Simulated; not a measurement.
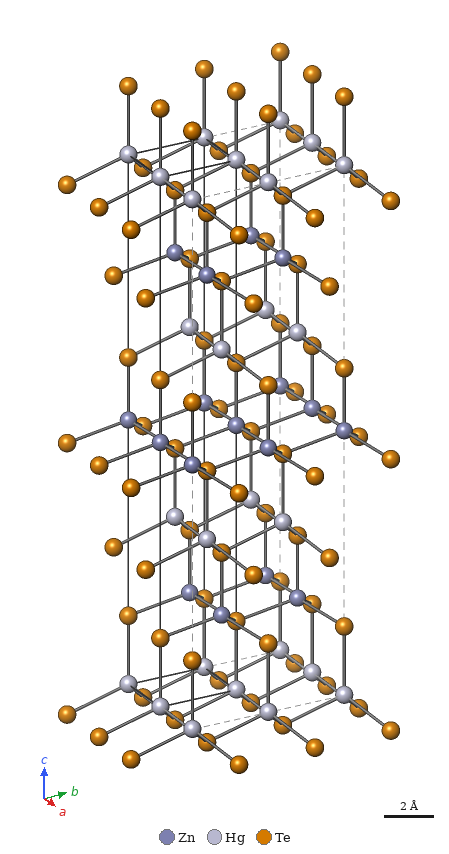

The figure gives a ball-and-stick picture of the atoms, viewed slightly off an axis. The drawing covers 2×2×1 cells, and the solid lines enclose one conventional unit cell. A few atoms beyond the faces are included.

Sticks mark Hg–Te up to 3.51 Å, Te–Zn up to 3.38 Å (cut-off distances).

The composition is ZnHgTe$_{2}$.

Question: What is the coordination of Hg?

Answer: Each Hg has four Te in a tetrahedral arrangement at about 2.9 Å.

Question: What is Zn bonded to?

Answer: Four Te in a tetrahedral arrangement at about 2.6 to 2.7 Å.

Question: What extended units do the bonds make?

Answer: The bonds build a three-dimensional framework.

The structure comes from a structure listed in the Materials Project. The cell was then strained or its atoms displaced on purpose. The program was used for an electronic-structure calculation on it.

The PBEsol single point behind this (4 atoms in its input) took 1.8 min of wall time on one thread (processor not recorded). The program was a development build.
